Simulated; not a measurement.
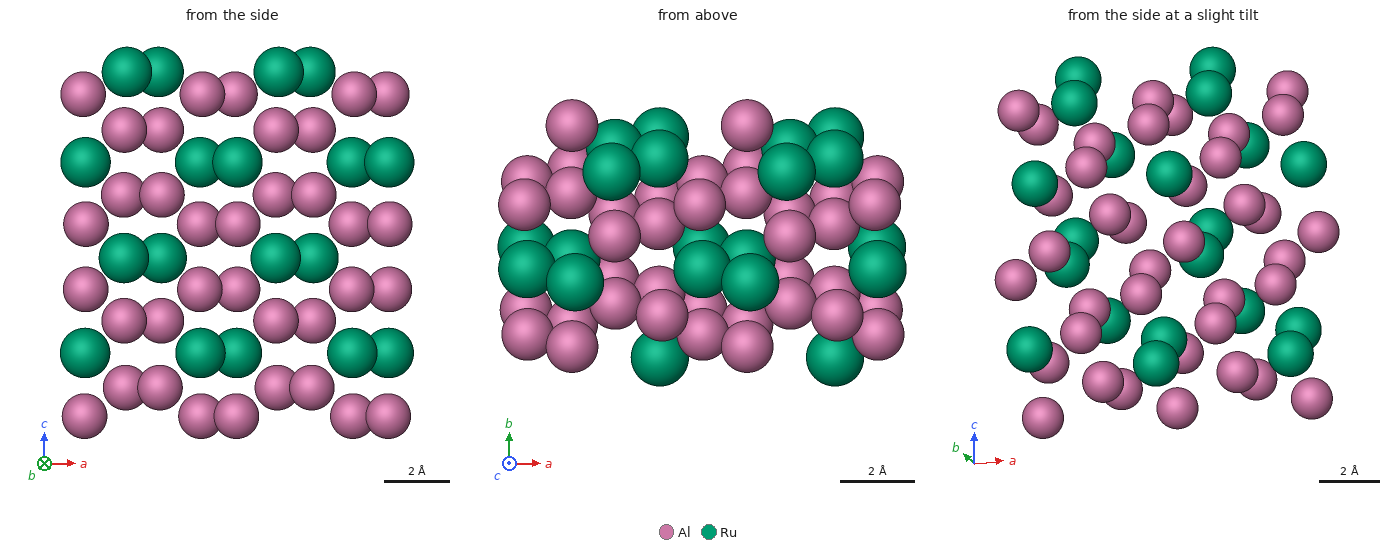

A spheres-only picture of a periodic slab, seen from the side, from above and from the side at a slight tilt. The surface normal points up in side views; the vacuum is left out. 2×1 cells are drawn in the plane, with atoms at the edges repeated.

The cell holds 16 Al, 8 Ru. The slab was cut from bulk Al2Ru (Fddd).

### What do the upper and lower surfaces expose?

The top face ends in Ru, the bottom face in Al. The faces differ, so the slab can carry a dipole.

### How far apart are the outermost atoms along the normal?

About 11 Å from the lowest to the highest atom.

### What layers make up the slab, from top to bottom?

Twelve planes: Ru / Al / Al / Ru / Al / Al / Ru / Al / Al / Ru / Al / Al.

### On which plane does the slab lie?

(0 1 1).

The numbers come from an electronic-structure code, DFT PBE, scalar-relativistic, plane waves, PAW, using a 420 eV plane-wave basis, k-grid 7×6×1, Gaussian smearing of 0.05 eV, no spin polarisation.

### What work functions does the calculation give?

4.22 eV at the top and 4.49 eV at the bottom.

It goes back to a structure based on an entry of the Materials Project, from which, or from its relaxed cell, a slab was cut. The atoms were relaxed in a fixed cell with DFT PBE, scalar-relativistic, plane waves, PAW.

The PBE relaxation behind this (24 atoms in its input) took 13 min on 2 threads of Intel Xeon at 2.5 GHz (Skylake/Cascade Lake), with a peak memory of 1.8 GiB. Launch command: `dft run input.yaml --threads 2 --pin off --max-ram 5120MiB --backend cpu --events-out ev --progress --plain --runs-dir out`. The host was shared, so the time is rough. The program was a development build.
